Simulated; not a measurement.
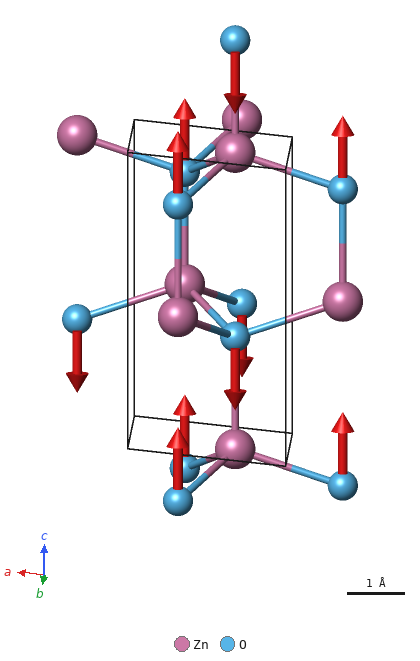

One vibrational mode of crystalline ZnO at the zone centre. Displacements are drawn as red arrows; their common scale and sign are arbitrary. The picture is a ball-and-stick view of the cell of the calculation, seen from a free direction.

Level of theory: DFT PBE, scalar-relativistic, plane waves, PAW.

Input file:
```yaml
crystal:
  lattice:
    - [3.2794724482, 0.0, 0.0]
    - [-1.6397362241, 2.8401064512, 0.0]
    - [0.0, 0.0, 5.2937055678]
  atoms:
    - { symbol: Zn, position: [0.3333333333, 0.6666666667, 0.0015102279] }
    - { symbol: Zn, position: [0.6666666667, 0.3333333333, 0.5015102279] }
    - { symbol: O, position: [0.3333333333, 0.6666666667, 0.3805897621] }
    - { symbol: O, position: [0.6666666667, 0.3333333333, 0.8805897621] }
basis:
  ecutwfc: 420
kpoints:
  mp_grid: { grid: [12, 12, 6] }
hamiltonian:
  xc: pbe
scf:
  occupations: { method: fixed }
output:
  eigenvalues: true
phonons:
  method: dfpt
  dielectric: true
  rigid_motions: translations
  eigenvectors: true
  qmesh: [3, 3, 1]
  temperatures: { t_max: 1000, t_step: 100 }
  qpath:
    path:
      - [[0.0, 0.0, 0.0], [0.5, 0.0, 0.0], [0.33333333, 0.33333333, 0.0], [0.0, 0.0, 0.0], [0.0, 0.0, 0.5], [0.5, 0.0, 0.5], [0.33333333, 0.33333333, 0.5], [0.0, 0.0, 0.5]]
      - [[0.5, 0.0, 0.5], [0.5, 0.0, 0.0]]
      - [[0.33333333, 0.33333333, 0.5], [0.33333333, 0.33333333, 0.0]]
    npoints: 8
```

Run as
```bash
dft run input.yaml --threads 1 --pin off --max-ram 2560MiB --backend cpu --events-out ev --progress --plain --runs-dir out
```

Frequencies are those without the non-analytic (LO–TO) term.

Give the symmetry, activity and frequency of this mode.

Answer. This is the B₁ mode at 63.0 meV, the highest optical level, silent by symmetry (neither infrared- nor Raman-active). All motion is along c; atoms of one kind move against one another, with no net shift of any sublattice; it stretches short O–Zn bonds (2.01 Å); the kinetic energy is shared as O 99 %, Zn 1 %.

Run time: a run of the PBE phonon calculation behind this took 42 min (wall time) on one thread of Intel Xeon at 2.5 GHz (Skylake/Cascade Lake), with a peak memory of 1.6 GiB. The host was shared with other jobs. The program was a development build.
